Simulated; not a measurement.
# Geometry relaxation, with input and output: Al

System: Al (Fm-3m, 1 atom in the cell).
Method: DFT r2SCAN, scalar-relativistic, plane waves, PAW, no spin polarisation.

The structure derives from a Materials Project entry. It belongs to a series of runs on one base structure; here: relaxed at 8 GPa. Figures and captions count atoms from 1; the log counts them from 0 in places.

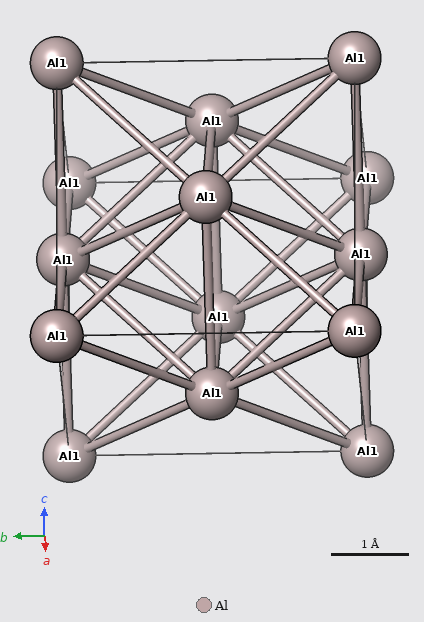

Fig. 1: The starting structure (ball-and-stick view of the cell 4 times as large as that of the calculation, set on its symmetry axes, seen at an oblique angle; atoms are numbered from 1 in the order of the input). Near neighbours in the crystal (not all of them lie inside the picture): Al has 12 Al at 2.75 Å.

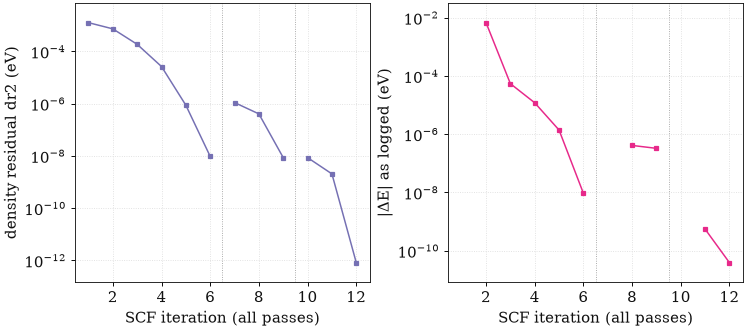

Fig. 2: Convergence of the self-consistent field: density residual dr2 and size of the energy change against the SCF iteration. The dotted lines part the SCF passes of the relaxation: geometry steps, rejected trials and re-solves on a re-selected basis. The passes take 6, 3 and 3 iterations.

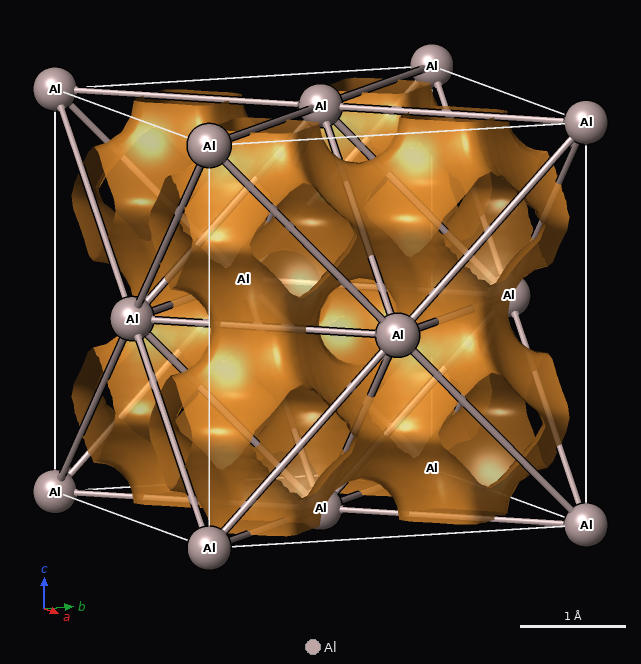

Fig. 3: Isosurface of the electron localisation function at 0.55 (orange), seen slightly off an axis. Core shells and regions of very low density are left out. Sticks mark near contacts. The outline is the cell set on symmetry axes. Along the contacts the grid gives the following. Al–Al (2.75 Å): the ELF peaks at about 0.65 between the atoms. The fields are those of the smooth PAW valence density.

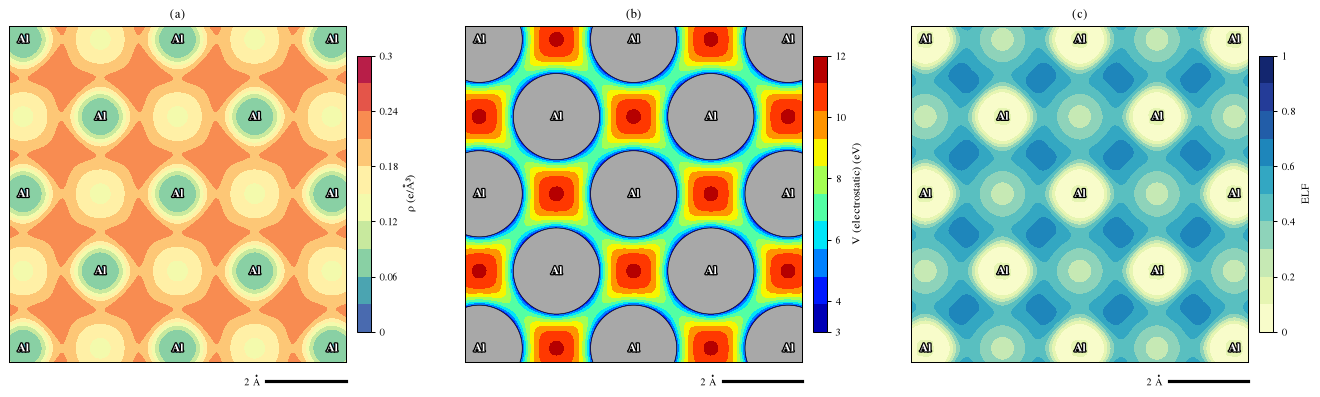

Fig. 4: (a) valence pseudo-density; (b) electrostatic potential (local pseudopotential plus Hartree) felt by an electron; (c) ELF on the (010) plane of the conventional cell. Grey discs, where drawn, cover atomic cores. Atoms in the plane: Al. Al–Al (2.75 Å): ρ is about 0.23 e/Å³ halfway; the ELF peaks at about 0.65 between the atoms. Away from the nuclei the density in this plane falls to 0.14 e/Å³ at its lowest. Outside the cores the potential energy rises away from the atoms and is highest about 1.9 Å from the nearest atoms; outside the discs it spans about 8 eV, and its zero is arbitrary.

These pictures come from the run below.

Input file:
```yaml
crystal:
  lattice:
    - [0.0, 1.9458051358, 1.9458051358]
    - [1.9458051358, 0.0, 1.9458051358]
    - [1.9458051358, 1.9458051358, 0.0]
  atoms:
    - { symbol: Al, position: [0.0, 0.0, 0.0] }
basis:
  ecutwfc: 500
kpoints:
  mp_grid: { grid: [18, 18, 18] }
hamiltonian:
  xc: r2scan
scf:
  occupations: { method: gaussian, width: 0.1 }
output:
  forces: true
  stress: true
  eigenvalues: true
  write_density: true
  write_potential: true
  elf: true
  volumetric_format: npy
relax:
  adjacent_minimum: "off"
  f_tol: 0.008
  max_steps: 50
  cell: { stress_tol: 0.08, p_target: 8.0 }
```

Command:
```bash
dft run input.yaml --threads 1 --pin off --max-ram 2560MiB --backend cpu --events-out ev --progress --plain --runs-dir out
```

The program's output:
```
Engine: dft, x86_64-unknown-linux-gnu
Pseudopotentials: kind: paw
Pseudopotential: Al, paw, valence charge 3, recommended cutoff 500 eV (meta_gga), Al.paw
Functional definition: r2SCAN
  parameter k0 = 0.174
  parameter k1 = 0.065
  parameter a1 = 4.9479
  exchange = r2scan_x(k0 = k0, k1 = k1, a1 = a1)
  correlation = r2scan_c
Crystal: 1 atoms, lattice volume = 14.734 Å³
Basis set: ecut = 500 eV, 339 PW (Γ), exchange–correlation on 96×96×96 points (64 copies of the dense FFT grid, shifted against one another)
Bands: 6, of which v1, the nominal top of the filled ones, is band 2 counted from 1 (1 counted from 0)
Symmetry: 48 space group operations
Space group: Fm-3m (ITA 225), of the structure as read, at distance tolerance 2.5e-5 Å
k-points: 195 of 5832
Non-local potential: Al, projectors of the file, l = 0: 2, l = 1: 2, l = 2: 1
PAW form: soft (Blöchl's): semilocal exchange-correlation on the pseudo side does not see the compensation charge
PAW frozen core: Al, regenerated for the run's functional (the file was generated under x = pbe(κ = 0.804, μ = 0.2195149727645171), c = pbe(β = 0.06672455060314922))
PAW one-centre angular grid: Al, 302 points (default); XC on 160 Gauss nodes
Initial density: superposition of atomic densities (neutral atoms: chi_scale 0, normalization atom), corrected by the library's trained network
Initial wavefunctions: pseudopotential atomic-orbital guess
Functional: x = r2scan, c = r2scan; τ floored in thin density (d = 2e-4 eV/Å³)
SCF iter   1: F=—  HF=-540.374208 eV  |F-HF|=—  |Δ(HF+E_count)|=         —  Δρ=2.93e-3  dr2=1.25e-3  dr2_τ=6.74e-3  ethr=1.77e-3  ⟨swp⟩=4.9  Hψ=10154  notcnv=0
preconditioner: auto → none  [metal: Δε(μ)=0.074 eV  Ē_g=15.151 eV  σ=0.100 eV  W_gap=0.38  n_scr=0 (ndim 8)  ℏωp=16.8 eV  f_vac=0.000  D(μ)=0.40/eV (n_scr^D=0)]
SCF iter   2: F=—  HF=-540.380925 eV  |F-HF|=—  |Δ(HF+E_count)|=   6.72e-3  Δρ=2.21e-3  dr2=7.24e-4  dr2_τ=2.43e-6  ethr=4.16e-5  ⟨swp⟩=2.0  Hψ=3808  notcnv=0  defer=94
SCF iter   3: F=—  HF=-540.380871 eV  |F-HF|=—  |Δ(HF+E_count)|=   5.40e-5  Δρ=1.12e-3  dr2=1.85e-4  dr2_τ=7.18e-7  ethr=2.41e-5  ⟨swp⟩=1.0  Hψ=1079  notcnv=0  defer=94
SCF iter   4: F=—  HF=-540.380859 eV  |F-HF|=—  |Δ(HF+E_count)|=   1.19e-5  Δρ=4.27e-4  dr2=2.61e-5  dr2_τ=5.07e-8  ethr=6.17e-6  ⟨swp⟩=1.0  Hψ=1076  notcnv=0  defer=94
SCF iter   5: F=—  HF=-540.380858 eV  |F-HF|=—  |Δ(HF+E_count)|=   1.38e-6  Δρ=7.77e-5  dr2=8.61e-7  dr2_τ=1.42e-9  ethr=8.71e-7  ⟨swp⟩=1.0  Hψ=1077  notcnv=0  defer=94
SCF iter   6: F=-540.380858 eV  HF=-540.380858 eV  |F-HF|=7.16e-12  |Δ(HF+E_count)|=   9.27e-9  Δρ=8.14e-6  dr2=9.47e-9  dr2_τ=1.62e-11  ethr=3.33e-9  ⟨swp⟩=7.0  Hψ=5846  notcnv=0
SCF 1 converged in 6 iterations: F = -540.380858 eV  dr2 = 9.47e-9
  greatest PAW one-centre occupation: 0.440 electrons in one spin orbital (limit 2), on the Al atom at site 0 (counted from 0), in its partial waves of l = 0
relax step   1: F+E_penalty+E_count = -540.38085752 eV  Δ(F+E_penalty+E_count) = +0.000e0 eV  max|allowed force component| = 0.000e0 eV/Å  Δτ_max = 0.0000 Å  P = +8.373 GPa  Ω = 14.734 Å³  (6 SCF iters, dr2 threshold 1.00e-7 eV, accepted)
Crystal: 1 atoms, lattice volume = 14.783 Å³
Initial density: handed on by an earlier stage of this run
Initial wavefunctions: those handed on with the density
iter 1 solved again at ethr=3.37e-8 eV; its pass at ethr=3.10e-3 eV (dr2=1.01e-6 eV) is discarded
SCF iter   1: F=—  HF=-540.383344 eV  |F-HF|=—  |Δ(HF+E_count)|=         —  Δρ=8.89e-5  dr2=1.09e-6  dr2_τ=1.12e-6  ethr=3.37e-8  ⟨swp⟩=2.3  Hψ=11201  notcnv=0
preconditioner: auto → none  [metal: Δε(μ)=0.045 eV  Ē_g=15.143 eV  σ=0.100 eV  W_gap=0.24  n_scr=0 (ndim 8)  ℏωp=16.7 eV  f_vac=0.000  D(μ)=0.38/eV (n_scr^D=0)]
SCF iter   2: F=—  HF=-540.383343 eV  |F-HF|=—  |Δ(HF+E_count)|=   4.09e-7  Δρ=5.33e-5  dr2=4.02e-7  dr2_τ=4.79e-9  ethr=3.37e-8  ⟨swp⟩=2.0  Hψ=1459  notcnv=0
SCF iter   3: F=-540.383343 eV  HF=-540.383343 eV  |F-HF|=3.45e-10  |Δ(HF+E_count)|=   3.25e-7  Δρ=8.07e-6  dr2=8.49e-9  dr2_τ=1.32e-10  ethr=3.33e-9  ⟨swp⟩=5.0  Hψ=4357  notcnv=0
SCF 2 converged in 3 iterations: F = -540.383343 eV  dr2 = 8.49e-9
relax step   2: F+E_penalty+E_count = -540.38334284 eV  Δ(F+E_penalty+E_count) = -2.485e-3 eV  max|allowed force component| = 0.000e0 eV/Å  Δτ_max = 0.0000 Å  P = +7.952 GPa  Ω = 14.783 Å³  energy of the carried Pulay correction = -1.092e-6 eV  (3 SCF iters, dr2 threshold 1.00e-7 eV, accepted)
Initial wavefunctions: pseudopotential atomic-orbital guess (no wavefunctions were taken with the density)
iter 1 solved again at ethr=6.79e-10 eV; its pass at ethr=3.10e-3 eV (dr2=2.04e-8 eV) is discarded
SCF iter   1: F=—  HF=-540.383344 eV  |F-HF|=—  |Δ(HF+E_count)|=         —  Δρ=8.08e-6  dr2=8.51e-9  dr2_τ=1.40e-10  ethr=6.79e-10  ⟨swp⟩=3.3  Hψ=14099  notcnv=0
SCF iter   2: F=—  HF=-540.383344 eV  |F-HF|=—  |Δ(HF+E_count)|=  5.45e-10  Δρ=3.98e-6  dr2=2.03e-9  dr2_τ=2.40e-12  ethr=2.84e-10  ⟨swp⟩=1.0  Hψ=1172  notcnv=0
SCF iter   3: F=-540.383344 eV  HF=-540.383344 eV  |F-HF|=2.84e-12  |Δ(HF+E_count)|=  3.85e-11  Δρ=9.03e-8  dr2=8.09e-13  dr2_τ=8.82e-14  ethr=1.00e-12  ⟨swp⟩=4.8  Hψ=5334  notcnv=0
SCF 3 converged in 3 iterations: F = -540.383344 eV  dr2 = 8.09e-13
relax step   3: F+E_penalty+E_count = -540.38334402 eV  Δ(F+E_penalty+E_count) = -1.184e-6 eV  max|allowed force component| = 0.000e0 eV/Å  Δτ_max = 0.0000 Å  P = +7.951 GPa  Ω = 14.783 Å³  stress off target by 4.86e-2 GPa  SCF on the basis re-selected at this cell (its energy is not comparable with the rows above)  (3 SCF iters)
basis re-selected at this cell: Δ(F+E_penalty+E_count) = -1.184e-6 eV, ΔP = -0.000 GPa vs the last step (what re-selecting the basis moved, of the pressure what is left beyond the Pulay correction that the steps carried, after the strain that the cell walked since its last selection, with what the two solves' SCF thresholds leave and, on support functions, any second-order correction that the steps lacked; it is no measure of the basis error at this ecutwfc). This SCF's stress stands 4.86e-2 GPa from its target on what of the cell is left free (relax.cell.stress_tol is 8.00e-2 GPa) and its largest allowed force component is 0.00e0 eV/Å (relax.f_tol is 8.00e-3 eV/Å): within both
SCF converged after 3 iterations
Free energy (F): -540.383344 eV
Harris-Foulkes:  -540.383344 eV  (|F-HF|=2.84e-12)
Internal energy: -540.381428 eV  (E = F + TS)
E sigma→0 (E₀):  -540.382386 eV
Entropy (-TS):   -0.001916 eV (-1.916 meV/atom)
Fermi energy:    9.168491 eV
--- Per-component energies (eV) ---
  E_band       = 12.370792
  E_kinetic    = 24.784973
  E_local      = 11.907044  (includes V_loc(G=0)·N_el)
  E_nonlocal   = 9.819487
  E_hartree    = 0.154450
  E_xc         = -37.458501
  E_vxc        = -32.134298  (∫ρ·V_xc dr)
  E_paw        = -473.271284  (= ΣΔE_a)
  E_vpaw       = -3.555311  (= ΣTr[D̂ρ^β])
  E_aug_tail   = -0.000001  (compensation charges beyond the density's cutoff)
  E_vtau       = 1.239998  (kinetic-family band-sum trace: ∫τ·v_τ [+ j·A + Jᵃ·Aᵃ] dr)
  E_ewald      = -76.257487
  E_core_change = -0.060108  (= ΣΔE_core)
  E_smearing   = -0.001916  (= −TS)
  E_closure    = 0.000000  (closes the sum)
  Σ components = -540.383344   (vs F -540.383344, Δ=0.00e0)
--- Forces (eV/Å), atoms counted from 1 ---
  atom   1  Al    -0.00000000    -0.00000000    -0.00000000
  max |Σ_I F_I| component: 8.99e-34 eV/Å
--- Stress (GPa, compression-positive) ---
        7.951450       0.000000       0.000000
        0.000000       7.951450       0.000000
        0.000000       0.000000       7.951450
  P = ⅓ Tr σ = 7.9514 GPa (79.514 kbar)
--- Band table (eV; the first three rows and the last of 195) ---
  k-point 0: bands = ["-3.4732", "23.0767", "23.0767", "23.0767", "25.9777", "25.9777"]
  k-point 1: bands = ["-3.3776", "21.5904", "22.8722", "22.8722", "26.2894", "26.3354"]
  k-point 2: bands = ["-3.0914", "19.1539", "22.4509", "22.4509", "26.1619", "27.2065"]
  k-point 194: bands = ["7.5852", "8.6287", "8.8842", "11.5036", "25.4536", "27.6551"]
--- Relaxed structure (2 steps of the walk, 2 accepted, 1 SCFs on fresh bases) ---
  F+E_penalty+E_count = -540.38334402 eV   max|allowed force component| = 0.000e0 eV/Å   (the final SCF, on the basis selected at the relaxed cell)
  cell:  # Å, volume = 14.7831 Å³
    - [2.547686016447795e-35, 1.9479513271685451, 1.9479513271685451]
    - [1.9479513271685451, 1.2738430082238969e-34, 1.9479513271685451]
    - [1.9479513271685451, 1.9479513271685451, 4.0762976263164716e-34]
  atoms:
    - { symbol: Al, position: [0.0, 0.0, 0.0] }
```

Trajectory as extended XYZ (Å, eV, eV/Å), 3 frames, from step=1 to step=3:
```
1
Lattice="0.0000 1.9458 1.9458 1.9458 0.0000 1.9458 1.9458 1.9458 0.0000" Properties=species:S:1:pos:R:3:forces:R:3 step=1 energy=-540.38086 pressure_GPa=8.37
Al    0.0000    0.0000    0.0000    0.0000   0.0000   0.0000
1
Lattice="0.0000 1.9480 1.9480 1.9480 0.0000 1.9480 1.9480 1.9480 0.0000" Properties=species:S:1:pos:R:3:forces:R:3 step=2 energy=-540.38334 pressure_GPa=7.95
Al    0.0000    0.0000    0.0000    0.0000   0.0000   0.0000
1
Lattice="0.0000 1.9480 1.9480 1.9480 0.0000 1.9480 1.9480 1.9480 0.0000" Properties=species:S:1:pos:R:3:forces:R:3 step=3 energy=-540.38334 pressure_GPa=7.95
Al    0.0000    0.0000    0.0000    0.0000   0.0000   0.0000
```

Summary:

| quantity | value |
| --- | --- |
| outcome | converged |
| space group (tolerance 0.01 Å) | Fm-3m (225) |
| electrons treated | 3 |
| free energy | −540.3833 eV |
| Fermi energy | 9.168 eV |
| gap on the k-point mesh | none (metallic) |
| pressure | 7.95 GPa |
| final volume | 14.78 Å³ |
| largest force (length of the vector) at the end | under 0.001 eV/Å |
| final cell | a = 2.755 Å, b = 2.755 Å, c = 2.755 Å, α = 60.00°, β = 60.00°, γ = 60.00° |
| hardware | 1 thread of Intel Xeon @ 2.90GHz (Ice Lake), 192 GiB of memory available, shared host |
| wall time | 8.5 s |
| peak memory | 0.41 GiB |

Remarks:

The cell was relaxed to the target pressure of the input; what is minimised is then the enthalpy E + pV.
